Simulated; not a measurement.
**From Cr₃Ga to GaFe₃**

System: Cr₃Ga (Fm-3m, 8 atoms in the cell).
Method of run 1: DFT PBE, scalar-relativistic, plane waves, PAW, spin-polarised.
System of run 2: GaFe₃ (8 atoms in the cell).

On run 1: The structure derives from a Materials Project entry. On run 2: The structure derives from a Materials Project entry. It belongs to a series of runs on one base structure; here: 0 of 6 Fe sites taken by Cr, cell and atoms relaxed. Text and figures count atoms from 1; the logs count them from 0 in places.

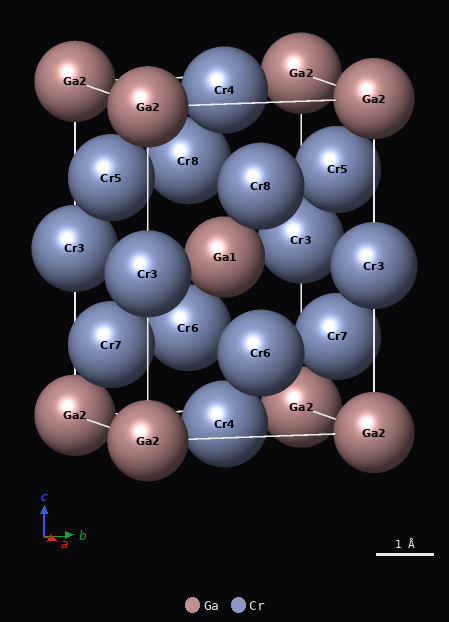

**Figure 1.** The structure as given in the input (spheres-only view of the cell of the calculation, seen slightly off an axis; atoms are numbered from 1 in the order of the input). An atom can appear more than once, as a periodic image.

### The input, run 1
```yaml
crystal:
  lattice:
    - [2.9592470105, 2.9592470105, 0.0]
    - [-2.9592470105, 2.9592470105, 0.0]
    - [0.0, 0.0, 5.918494021]
  atoms:
    - { symbol: Ga, position: [0.5, 0.5, 0.5] }
    - { symbol: Ga, position: [0.0, 0.0, 0.0] }
    - { symbol: Cr, position: [1.0, 0.0, 0.5], spin: -1.72 }
    - { symbol: Cr, position: [0.5, 0.5, 0.0], spin: -1.72 }
    - { symbol: Cr, position: [0.5, 0.0, 0.75], spin: 2.28 }
    - { symbol: Cr, position: [0.0, 0.5, 0.25], spin: 2.28 }
    - { symbol: Cr, position: [0.5, 0.0, 0.25], spin: 2.28 }
    - { symbol: Cr, position: [0.0, 0.5, 0.75], spin: 2.28 }
basis:
  ecutwfc: 420
kpoints:
  mp_grid: { grid: [10, 10, 6] }
hamiltonian:
  xc: pbe
scf:
  occupations: { method: gaussian, width: 0.1 }
output:
  forces: true
  stress: true
  eigenvalues: true
  populations: true
  write_density: true
  write_potential: true
  elf: true
  volumetric_format: npy
magnetization:
  spin_polarized: true
relax:
  adjacent_minimum: "off"
  f_tol: 0.015
  max_steps: 60
  cell: { stress_tol: 0.15 }
```

Command:
```bash
dft run input.yaml --threads 1 --pin off --max-ram 2560MiB --backend cpu --events-out ev --progress --plain --runs-dir out
```

Hardware: 1 thread of Arm Neoverse N1, 16 GiB of memory available, shared host.

### Output, shortened to warnings, some set-up lines, iterations and results (run 1)
```
Basis set: ecut = 420 eV, 1963 PW (Γ), exchange–correlation on 60×60×80 points (8 copies of the dense FFT grid, shifted against one another)
Symmetry: 32 space group operations
k-points: 84 of 600
Initial density: superposition of atomic densities (chi_scale 0.1, normalization cell)
[...]
SCF iter   1: F=—  HF=-27841.973858 eV  |F-HF|=—  |Δ(HF+E_count)|=         —  Δρ=9.86e-2 (↑9.86e-2 ↓8.82e-2)  dr2=3.15e1  dr2_m=3.89e-1  M=5.115 μB ∫|m|=10.262 μB  β_m=0.30  …
SCF iter   2: F=—  HF=-27834.681779 eV  |F-HF|=—  |Δ(HF+E_count)|=    7.29e0  Δρ=4.77e-2 (↑4.72e-2 ↓4.77e-2)  dr2=8.81e0  dr2_m=5.14e-2  M=5.259 μB ∫|m|=10.725 μB  β_m=0.43  …
SCF iter   3: F=—  HF=-27832.100947 eV  |F-HF|=—  |Δ(HF+E_count)|=    2.58e0  Δρ=1.68e-2 (↑1.67e-2 ↓1.68e-2)  dr2=4.95e-1  dr2_m=6.62e-2  M=5.431 μB ∫|m|=11.187 μB  β_m=0.71  …
SCF iter   4: F=—  HF=-27832.095001 eV  |F-HF|=—  |Δ(HF+E_count)|=   5.95e-3  Δρ=6.23e-3 (↑6.23e-3 ↓3.21e-3)  dr2=3.08e-2  dr2_m=1.42e-2  M=5.592 μB ∫|m|=11.515 μB  β_m=0.86  …
SCF iter   5: F=—  HF=-27832.174166 eV  |F-HF|=—  |Δ(HF+E_count)|=         —  Δρ=1.24e-2 (↑1.05e-2 ↓1.24e-2)  dr2=3.66e-2  dr2_m=1.13e-1  M=5.702 μB ∫|m|=12.348 μB  β_m=0.86  …
[... 14 lines ...]
SCF iter   4: F=—  HF=-27832.140251 eV  |F-HF|=—  |Δ(HF+E_count)|=  3.20e-10  Δρ=1.65e-7 (↑1.02e-7 ↓1.65e-7)  dr2=5.82e-11  dr2_m=9.61e-12  M=5.717 μB ∫|m|=12.592 μB  …
SCF iter   5: F=—  HF=-27832.140251 eV  |F-HF|=—  |Δ(HF+E_count)|=  4.00e-11  Δρ=1.04e-7 (↑4.26e-8 ↓1.04e-7)  dr2=1.43e-11  dr2_m=3.23e-12  M=5.717 μB ∫|m|=12.592 μB  …
SCF iter   6: F=-27832.140251 eV  HF=-27832.140251 eV  |F-HF|=2.33e-10  |Δ(HF+E_count)|=  1.82e-11  Δρ=2.32e-7 (↑1.95e-7 ↓2.32e-7)  dr2=2.45e-10  dr2_m=1.72e-12  M=5.717 μB …
SCF 2 converged in 6 iterations: F = -27832.140251 eV  dr2 = 2.45e-10
relax step   2: F+E_penalty+E_count = -27832.14025097 eV  Δ(F+E_penalty+E_count) = -3.048e-8 eV  max|allowed force component| = 2.168e-17 eV/Å  Δτ_max = 0.0000 Å  P = +0.022 …
basis re-selected at this cell: Δ(F+E_penalty+E_count) = -3.048e-8 eV, ΔP = +0.000 GPa vs the last step (what re-selecting the basis moved, of the pressure what is left beyond the Pulay correction that the steps carried, after the strain that the cell walked since its last selection, with what the …
SCF converged after 6 iterations
Magnetization: 5.7166 μB (57.8583 up, 52.1417 down)
Absolute magnetization: 12.5913 μB (∫|ρ↑−ρ↓|, with the PAW one-centre terms)
Spin contamination: 1.8823 ħ² per cell (⟨S²⟩ above its minimum at these occupations)
Per-site moments (μB) at R_I (Å): [(-0.0010404421073966985, 1.057148023456039), (-0.0010404421073966985, 1.057148023456039), (-1.5600201617550435, 1.0571480234560389), (-1.5600201617550438, 1.057148023456039), (2.076841004472721, 1.057148023456039), (2.0768410044727204, 1.0571480234560389), …
Free energy (F): -27832.140251 eV
Harris-Foulkes:  -27832.140251 eV  (|F-HF|=2.33e-10)
Internal energy: -27832.128735 eV  (E = F + TS)
E sigma→0 (E₀):  -27832.134493 eV
Entropy (-TS):   -0.011516 eV (-1.440 meV/atom)
Fermi energy:    16.546863 eV
--- Per-component energies (eV) ---
  E_band       = -969.932284
  E_kinetic    = 2290.880636
  E_local      = -10707.387351  (includes V_loc(G=0)·N_el)
  E_nonlocal   = 1328.722119
  E_hartree    = 4784.372718
  E_xc         = -977.706219
  E_vxc        = -1186.883143  (∫ρ·V_xc dr)
  E_paw        = -11152.271508  (= ΣΔE_a)
  E_vpaw       = -2264.012366  (= ΣTr[D̂ρ^β])
  E_aug_tail   = 0.002406  (compensation charges beyond the density's cutoff)
  E_ewald      = -13398.741537
  E_smearing   = -0.011516  (= −TS)
  E_closure    = 0.000000  (closes the sum)
  Σ components = -27832.140251   (vs F -27832.140251, Δ=0.00e0)
--- Forces (eV/Å), atoms counted from 1 ---
  atom   1  Ga     0.00000000     0.00000000    -0.00000000
  atom   2  Ga     0.00000000     0.00000000     0.00000000
  atom   3  Cr     0.00000000    -0.00000000    -0.00000000
  atom   4  Cr     0.00000000    -0.00000000    -0.00000000
  atom   5  Cr    -0.00000000    -0.00000000    -0.00000000
  atom   6  Cr    -0.00000000    -0.00000000     0.00000000
  atom   7  Cr    -0.00000000     0.00000000    -0.00000000
  atom   8  Cr     0.00000000     0.00000000    -0.00000000
[...]
```

For run 2 the input was changed thus:
```diff
-    - [2.9592470105, 2.9592470105, 0.0]
-    - [-2.9592470105, 2.9592470105, 0.0]
-    - [0.0, 0.0, 5.918494021]
+    - [2.8782706711, 2.8782706711, 0.0]
+    - [-2.8782706711, 2.8782706711, 0.0]
+    - [0.0, 0.0, 5.7565413423]
-    - { symbol: Cr, position: [1.0, 0.0, 0.5], spin: -1.72 }
-    - { symbol: Cr, position: [0.5, 0.5, 0.0], spin: -1.72 }
-    - { symbol: Cr, position: [0.5, 0.0, 0.75], spin: 2.28 }
-    - { symbol: Cr, position: [0.0, 0.5, 0.25], spin: 2.28 }
-    - { symbol: Cr, position: [0.5, 0.0, 0.25], spin: 2.28 }
-    - { symbol: Cr, position: [0.0, 0.5, 0.75], spin: 2.28 }
+    - { symbol: Fe, position: [1.0, 0.0, 0.5], spin: 2.67 }
+    - { symbol: Fe, position: [0.5, 0.5, 0.0], spin: 2.67 }
+    - { symbol: Fe, position: [0.5, 0.0, 0.75], spin: 2.16 }
+    - { symbol: Fe, position: [0.0, 0.5, 0.25], spin: 2.16 }
+    - { symbol: Fe, position: [0.5, 0.0, 0.25], spin: 2.16 }
+    - { symbol: Fe, position: [0.0, 0.5, 0.75], spin: 2.16 }
-  write_density: true
-  write_potential: true
-  elf: true
-  volumetric_format: npy
```

How does run 2 compare with run 1?

The total energies belong to different systems, so their difference says nothing on which is more stable or more accurate. The net moment of the cell goes from 5.72 to 12.27 μB. The volume per atom goes from 12.96 to 11.92 Å³. The number of SCF iterations is the same.

### Output, shortened to warnings, some set-up lines, iterations and results (run 2)
```
Basis set: ecut = 420 eV, 1875 PW (Γ), exchange–correlation on 60×60×80 points (8 copies of the dense FFT grid, shifted against one another)
Symmetry: 32 space group operations
k-points: 84 of 600
Initial density: superposition of atomic densities (chi_scale 0.1, normalization cell)
[...]
SCF iter   1: F=—  HF=-34446.969557 eV  |F-HF|=—  |Δ(HF+E_count)|=         —  Δρ=5.89e-2 (↑3.34e-2 ↓5.89e-2)  dr2=4.85e0  dr2_m=3.44e-1  M=12.718 μB ∫|m|=13.269 μB  β_m=0.30  …
SCF iter   2: F=—  HF=-34445.998781 eV  |F-HF|=—  |Δ(HF+E_count)|=   9.71e-1  Δρ=3.18e-2 (↑1.41e-2 ↓3.18e-2)  dr2=9.73e-1  dr2_m=2.89e-1  M=12.832 μB ∫|m|=13.500 μB  β_m=0.40 …
SCF iter   3: F=—  HF=-34448.118269 eV  |F-HF|=—  |Δ(HF+E_count)|=    2.12e0  Δρ=1.47e-2 (↑1.47e-2 ↓1.43e-2)  dr2=5.28e-1  dr2_m=9.79e-2  M=12.735 μB ∫|m|=13.590 μB  β_m=0.67 …
SCF iter   4: F=—  HF=-34449.601235 eV  |F-HF|=—  |Δ(HF+E_count)|=    1.48e0  Δρ=1.10e-2 (↑1.10e-2 ↓7.57e-3)  dr2=3.96e-1  dr2_m=7.54e-3  M=12.523 μB ∫|m|=13.595 μB  β_m=0.84 …
SCF iter   5: F=—  HF=-34449.696879 eV  |F-HF|=—  |Δ(HF+E_count)|=   9.56e-2  Δρ=8.49e-3 (↑8.49e-3 ↓4.85e-3)  dr2=9.99e-2  dr2_m=3.73e-3  M=12.335 μB ∫|m|=13.473 μB  β_m=0.65 …
[... 14 lines ...]
SCF iter   3: F=—  HF=-34449.669342 eV  |F-HF|=—  |Δ(HF+E_count)|=  2.18e-11  Δρ=2.40e-7 (↑2.16e-7 ↓2.40e-7)  dr2=1.01e-10  dr2_m=2.43e-11  M=12.275 μB ∫|m|=13.405 μB  …
SCF iter   4: F=—  HF=-34449.669342 eV  |F-HF|=—  |Δ(HF+E_count)|=  7.28e-11  Δρ=1.73e-7 (↑1.14e-7 ↓1.73e-7)  dr2=1.59e-11  dr2_m=1.55e-11  M=12.275 μB ∫|m|=13.405 μB  …
SCF iter   5: F=-34449.669342 eV  HF=-34449.669342 eV  |F-HF|=5.31e-10  |Δ(HF+E_count)|=  8.00e-11  Δρ=5.84e-7 (↑1.51e-7 ↓5.84e-7)  dr2=5.67e-10  dr2_m=4.75e-11  M=12.275 μB …
SCF 2 converged in 5 iterations: F = -34449.669342 eV  dr2 = 5.67e-10
relax step   2: F+E_penalty+E_count = -34449.66934183 eV  Δ(F+E_penalty+E_count) = -6.155e-9 eV  max|allowed force component| = 2.168e-18 eV/Å  Δτ_max = 0.0000 Å  P = +0.082 …
basis re-selected at this cell: Δ(F+E_penalty+E_count) = -6.155e-9 eV, ΔP = +0.000 GPa vs the last step (what re-selecting the basis moved, of the pressure what is left beyond the Pulay correction that the steps carried, after the strain that the cell walked since its last selection, with what the …
SCF converged after 5 iterations
Magnetization: 12.2749 μB (67.1375 up, 54.8625 down)
Absolute magnetization: 13.3997 μB (∫|ρ↑−ρ↓|, with the PAW one-centre terms)
Spin contamination: 0.2509 ħ² per cell (⟨S²⟩ above its minimum at these occupations)
Per-site moments (μB) at R_I (Å): [(-0.06976357456186609, 1.0282204020638215), (-0.06976357456186609, 1.0282204020638215), (2.4220939271512276, 1.0282204020638215), (2.4220939271512276, 1.0282204020638215), (1.9714635578475126, 1.0282204020638215), (1.9714635578475126, 1.0282204020638215), …
Free energy (F): -34449.669342 eV
Harris-Foulkes:  -34449.669342 eV  (|F-HF|=5.31e-10)
Internal energy: -34449.638045 eV  (E = F + TS)
E sigma→0 (E₀):  -34449.653693 eV
Entropy (-TS):   -0.031297 eV (-3.912 meV/atom)
Fermi energy:    17.390943 eV
--- Per-component energies (eV) ---
  E_band       = -1250.160899
  E_kinetic    = 2342.428009
  E_local      = -15756.272670  (includes V_loc(G=0)·N_el)
  E_nonlocal   = 2164.882843
  E_hartree    = 6824.147562
  E_xc         = -847.618771
  E_vxc        = -1029.807316  (∫ρ·V_xc dr)
  E_paw        = -12178.218322  (= ΣΔE_a)
  E_vpaw       = -2619.691940  (= ΣTr[D̂ρ^β])
  E_aug_tail   = 0.004879  (compensation charges beyond the density's cutoff)
  E_ewald      = -16998.991574
  E_smearing   = -0.031297  (= −TS)
  E_closure    = 0.000000  (closes the sum)
  Σ components = -34449.669342   (vs F -34449.669342, Δ=0.00e0)
--- Forces (eV/Å), atoms counted from 1 ---
  atom   1  Ga     0.00000000    -0.00000000     0.00000000
  atom   2  Ga     0.00000000     0.00000000     0.00000000
  atom   3  Fe     0.00000000    -0.00000000     0.00000000
  atom   4  Fe     0.00000000    -0.00000000     0.00000000
  atom   5  Fe    -0.00000000     0.00000000     0.00000000
  atom   6  Fe    -0.00000000     0.00000000     0.00000000
  atom   7  Fe    -0.00000000     0.00000000     0.00000000
  atom   8  Fe    -0.00000000     0.00000000     0.00000000
[...]
```

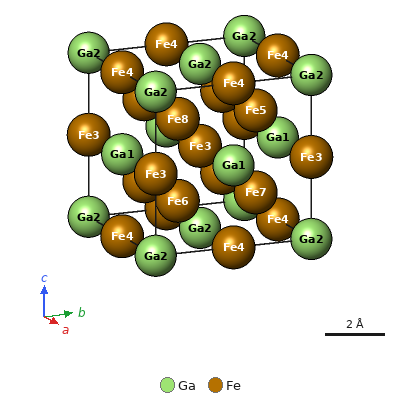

**Figure 2.** The input structure of run 2 (spheres-only view of the cell 2 times as large as that of the calculation, set on its symmetry axes, seen slightly off an axis; atoms are numbered from 1 in the order of the input). An atom can appear more than once, as a periodic image.

### The two runs side by side

| quantity | run 1 | run 2 |
| --- | --- | --- |
| outcome | converged | converged |
| free energy per atom (eV) | −3479.0175 | −4306.2087 |
| energy per atom, smearing taken to zero (eV) | −3479.0168 | −4306.2067 |
| gap on the mesh (eV) | 0.00 | 0.00 |
| net moment of the cell (μB) | 5.72 | 12.27 |
| absolute moment of the cell (μB) | 12.59 | 13.40 |
| pressure (GPa) | 0.02 | 0.08 |
| volume per atom (Å³) | 12.96 | 11.92 |
| largest force (eV/Å) | 0.000 | 0.000 |
| SCF iterations | 20 | 20 |
| irreducible k-points | 84 | 84 |
| wall time (shared host) | 7.9 min | 8 min |
